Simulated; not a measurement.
Take the following structure.

```
CELL_PARAMETERS angstrom
4.67555 0.00000 0.00000
-2.33777 4.04914 0.00000
0.00000 0.00000 7.66796
ATOMIC_POSITIONS crystal
Cd 0.33333 0.66667 0.00025
Cd 0.66667 0.33333 0.50025
Te 0.33333 0.66667 0.37475
Te 0.66667 0.33333 0.87475
```

Question: Say what kind of structure these coordinates give.

Answer: The formula is CdTe. The symmetry is that of P6_3mc (No. 186), on a primitive hexagonal lattice. This arrangement goes by the name wurtzite. Atoms per cell: 4 (2 Cd, 2 Te). The coordination shell of Cd holds four Te in a tetrahedral arrangement at 2.87 Å. Each Te atom is coordinated by four Cd in a tetrahedral arrangement at 2.87 Å. The bonds build a three-dimensional framework.

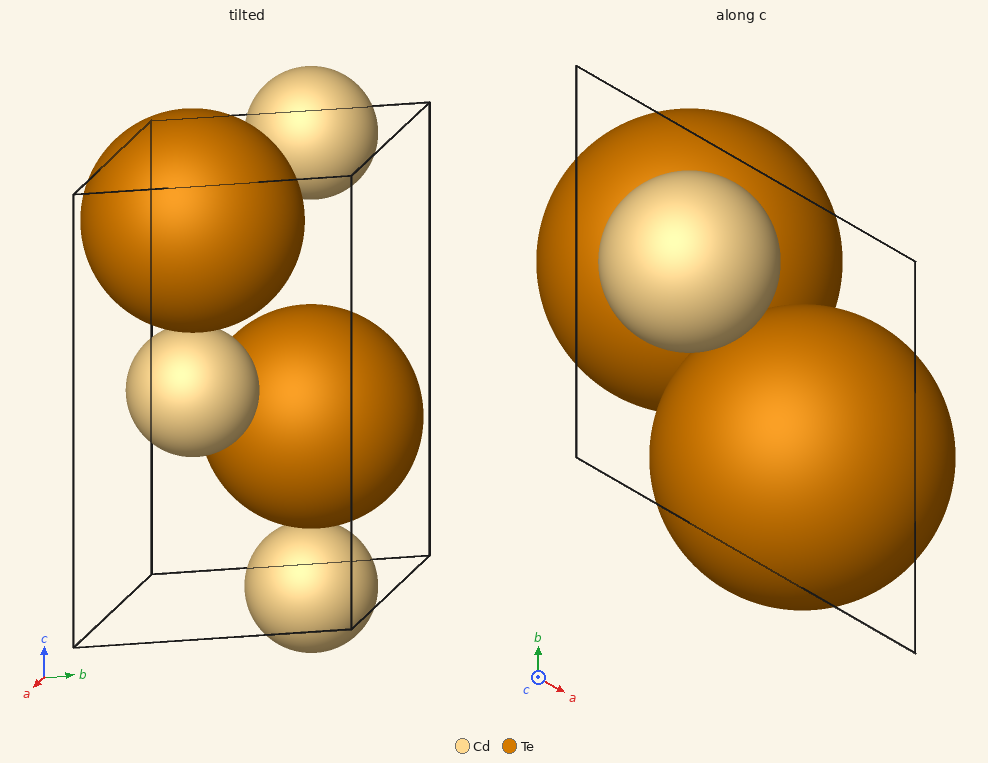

View slightly off an axis and along the c axis, drawn as a space-filling model. Thin lines show the conventional unit cell, with boundary atoms drawn in all their periodic places.

Origin of the cell: a structure listed in the Materials Project. Earlier steps of the study may have refined or changed the cell and positions. It went into a calculation with the program.
